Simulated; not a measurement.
## Single-point calculation of ZnO

ZnO (F-43m, 2 atoms in the cell), computed with DFT, PBE, plane waves, PAW, no spin polarisation.

The structure derives from an entry of the Crystallography Open Database. The geometry comes from this level: r2SCAN.

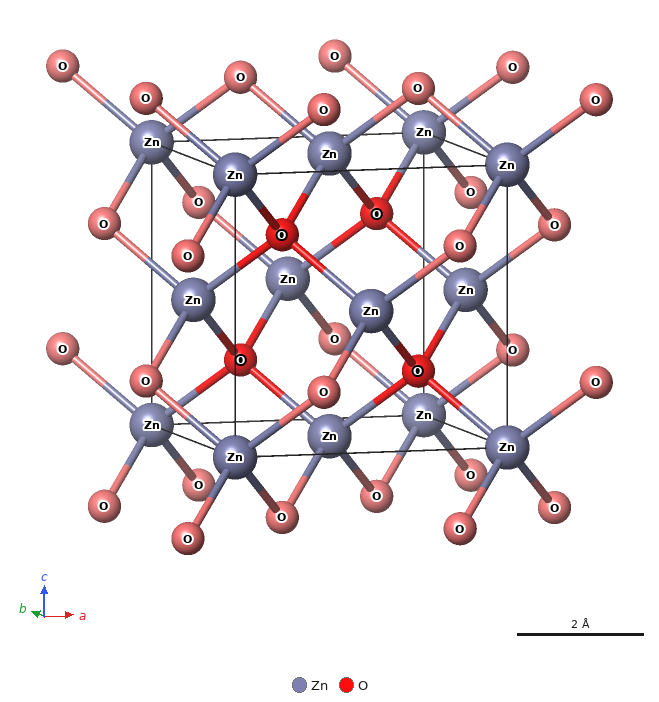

Fig. 1: The structure as given in the input (ball-and-stick view of the cell 4 times as large as that of the calculation, set on its symmetry axes, seen slightly off an axis; neighbours outside the cell are drawn fainter).

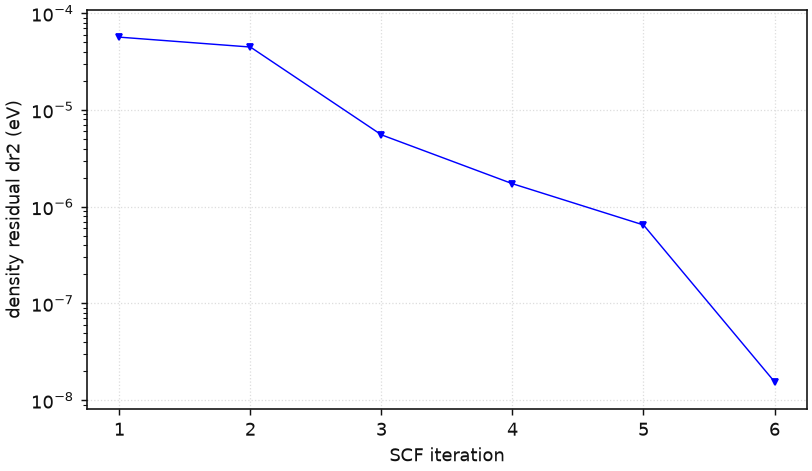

Fig. 2: Convergence of the self-consistent field: density residual dr2 against the SCF iteration. The residual falls at every step.

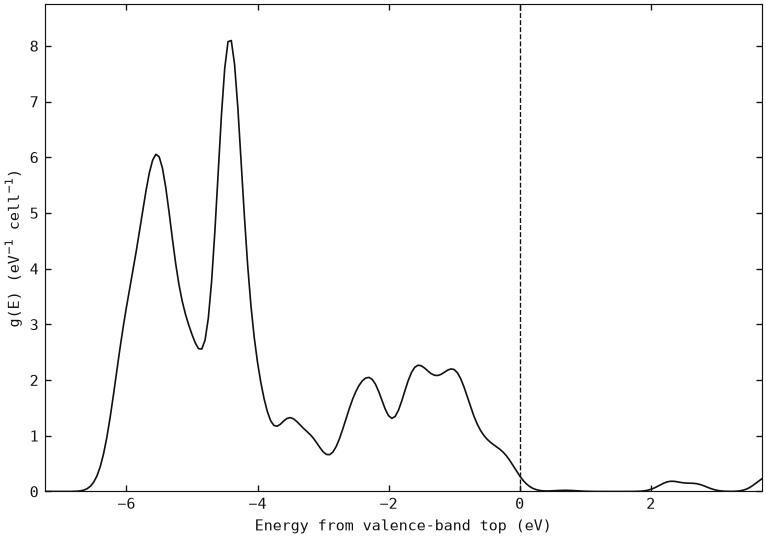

Fig. 3: Density of states (the curve is built from the levels of the k mesh with Gaussians 0.4 eV wide, which also blur the band edges), with energies from the valence-band top. There is a gap of 0.70 eV on the k-point mesh. Small ripples come from the finite k-point mesh.

These pictures come from the run below.

Input:
```yaml
crystal:
  lattice:
    - [0.0, 2.2763957665, 2.2763957665]
    - [2.2763957665, 0.0, 2.2763957665]
    - [2.2763957665, 2.2763957665, 0.0]
  atoms:
    - { symbol: Zn, position: [0.0, 0.0, 0.0] }
    - { symbol: O, position: [0.25, 0.25, 0.25] }
kpoints:
  mp_grid: { grid: [6, 6, 6] }
hamiltonian:
  xc: pbe
scf:
  occupations: { method: fixed }
  n_extra_bands: 4
output:
  forces: true
  stress: true
  eigenvalues: true
```

Launched with:
```bash
dft run input.yaml --threads 4 --pin off --max-ram 3686MiB --backend cpu --events-out ev --progress --plain --runs-dir out
```

Output:
```
scf.n_extra_bands = 4 over 9 filled bands (N_el = 18.0): the run solves 13 bands
Engine: dft, x86_64-unknown-linux-gnu
Pseudopotentials: kind: paw
Pseudopotential: Zn, paw, valence charge 12, recommended cutoff 420 eV (normal), Zn.paw
Pseudopotential: O, paw, valence charge 6, recommended cutoff 420 eV (normal), O.paw
Functional definition: PBE
  parameter kappa = 0.804
  parameter beta = 0.06672455060314922
  exchange = pbe_x(kappa = kappa, mu = beta*pi^2/3)
  correlation = pbe_c(beta = beta)
Crystal: 2 atoms, lattice volume = 23.592 Å³
Basis set: ecut = 420 eV, 459 PW (Γ), exchange–correlation on 48×48×48 points (8 copies of the dense FFT grid, shifted against one another)
Bands: 13, of which v1, the nominal top of the filled ones, is band 9 counted from 1 (8 counted from 0)
Symmetry: 24 space group operations
Space group: F-43m (ITA 216), of the structure as read, at distance tolerance 2.9e-5 Å
k-points: 16 of 216 (time reversal used)
Non-local potential: Zn, projectors of the file, l = 0: 2, l = 1: 2, l = 2: 3, l = 3: 1
Non-local potential: O, projectors of the file, l = 0: 2, l = 1: 2, l = 2: 1
PAW form: soft (Blöchl's): semilocal exchange-correlation on the pseudo side does not see the compensation charge
PAW one-centre angular grid: Zn, 590 points (default); XC on 64 Gauss nodes
PAW one-centre angular grid: O, 110 points (default); XC on 64 Gauss nodes
Initial density: superposition of atomic densities (neutral atoms: chi_scale 0, normalization atom), corrected by the library's trained network
Initial wavefunctions: pseudopotential atomic-orbital guess
Functional: x = pbe(κ = 0.804, μ = 0.2195149727645171), c = pbe(β = 0.06672455060314922)
SCF iter   1: F=—  HF=-3886.810526 eV  |F-HF|=—  |Δ(HF+E_count)|=         —  Δρ=7.08e-4  dr2=5.67e-5  ethr=1.77e-3  ⟨swp⟩=5.2  Hψ=1024  notcnv=0  defer=29
preconditioner: auto → none  [insulator: Δε(μ)=0.699 eV  Ē_g=15.387 eV  n_scr=8 (ndim 8)  ℏωp=32.4 eV  f_vac=0.018  ε∞_Penn≈5.4]
SCF iter   2: F=—  HF=-3886.811288 eV  |F-HF|=—  |Δ(HF+E_count)|=   7.62e-4  Δρ=5.85e-4  dr2=4.48e-5  ethr=3.15e-7  ⟨swp⟩=2.8  Hψ=568  notcnv=0  defer=30
SCF iter   3: F=—  HF=-3886.811300 eV  |F-HF|=—  |Δ(HF+E_count)|=   1.24e-5  Δρ=2.58e-4  dr2=5.54e-6  ethr=2.49e-7  ⟨swp⟩=2.8  Hψ=342  notcnv=0  defer=30
SCF iter   4: F=—  HF=-3886.811327 eV  |F-HF|=—  |Δ(HF+E_count)|=   2.68e-5  Δρ=1.28e-4  dr2=1.73e-6  ethr=3.08e-8  ⟨swp⟩=2.0  Hψ=340  notcnv=0  defer=30
SCF iter   5: F=—  HF=-3886.811325 eV  |F-HF|=—  |Δ(HF+E_count)|=   1.21e-6  Δρ=5.97e-5  dr2=6.48e-7  ethr=9.63e-9  ⟨swp⟩=2.0  Hψ=336  notcnv=0  defer=30
SCF iter   6: F=-3886.811325 eV  HF=-3886.811325 eV  |F-HF|=2.38e-9  |Δ(HF+E_count)|=   1.11e-7  Δρ=1.11e-5  dr2=1.55e-8  ethr=5.56e-10  ⟨swp⟩=5.2  Hψ=1032  notcnv=0
SCF 1 converged in 6 iterations: F = -3886.811325 eV  dr2 = 1.55e-8
  greatest PAW one-centre occupation: 0.987 electrons in one spin orbital (limit 2), on the Zn atom at site 0 (counted from 0), in its partial waves of l = 2
SCF converged after 6 iterations
Free energy (F): -3886.811325 eV
Harris-Foulkes:  -3886.811325 eV  (|F-HF|=2.38e-9)
Internal energy: -3886.811325 eV  (E = F + TS)
E sigma→0 (E₀):  -3886.811325 eV
Fermi energy:    7.359875 eV
--- Per-component energies (eV) ---
  E_band       = 34.433622
  E_kinetic    = 306.163576
  E_local      = -1990.469584  (includes V_loc(G=0)·N_el)
  E_nonlocal   = 667.584574
  E_hartree    = 817.831841
  E_xc         = -210.114476
  E_vxc        = -145.114665  (∫ρ·V_xc dr)
  E_paw        = -1990.093171  (= ΣΔE_a)
  E_vpaw       = -439.394788  (= ΣTr[D̂ρ^β])
  E_aug_tail   = 0.002111  (compensation charges beyond the density's cutoff)
  E_ewald      = -1487.716197
  E_smearing   = -0.000000  (= −TS)
  E_closure    = -0.000000  (closes the sum)
  Σ components = -3886.811325   (vs F -3886.811325, Δ=0.00e0)
--- Forces (eV/Å), atoms counted from 1 ---
  atom   1  Zn     0.00000000    -0.00000000    -0.00000000
  atom   2  O      0.00000000    -0.00000000     0.00000000
  max |Σ_I F_I| component: 2.01e-16 eV/Å
--- Stress (GPa, compression-positive) ---
        6.042952       0.000000      -0.000000
        0.000000       6.042952       0.000000
       -0.000000       0.000000       6.042952
  P = ⅓ Tr σ = 6.0430 GPa (60.430 kbar)
--- Band table (eV; the first three rows and the last of 16) ---
  k-point 0: bands = ["-10.7778", "1.5607", "1.5607", "1.5607", "2.8882", "2.8882", "7.3599", "7.3599", "7.3599", "8.0560", "20.8542", "20.8542", "20.8542"]
  k-point 1: bands = ["-10.6093", "1.4359", "1.6406", "1.6406", "2.8790", "2.8790", "5.9298", "7.1630", "7.1630", "9.6558", "18.9629", "21.0272", "21.0272"]
  k-point 2: bands = ["-10.2541", "1.4083", "1.7743", "1.7743", "2.9175", "2.9175", "4.2139", "6.7576", "6.7576", "11.6825", "16.5180", "20.8250", "20.8250"]
  k-point 15: bands = ["-9.8511", "1.3989", "2.3598", "2.3743", "2.9375", "3.2276", "3.7351", "4.5455", "5.2155", "13.9729", "16.3655", "18.5237", "19.5097"]
```

Results in brief:

| quantity | value |
| --- | --- |
| outcome | converged |
| space group (tolerance 0.01 Å) | F-43m (216) |
| electrons treated | 18 |
| free energy | −3886.8113 eV |
| Fermi energy | 7.360 eV |
| gap on the k-point mesh | 0.70 eV |
| pressure | 6.04 GPa |
| largest force (length of the vector) | under 0.001 eV/Å |
| hardware | 4 threads of an x86-64 CPU, shared host |
| peak memory | 0.33 GiB |

Notes:

The cell is under a pressure of 6.0 GPa at this level, so it is not at its volume of zero pressure.

The PBE single point behind this (2 atoms in its input) took 0.5 s of wall time on 4 threads (processor not recorded). The program was a development build.
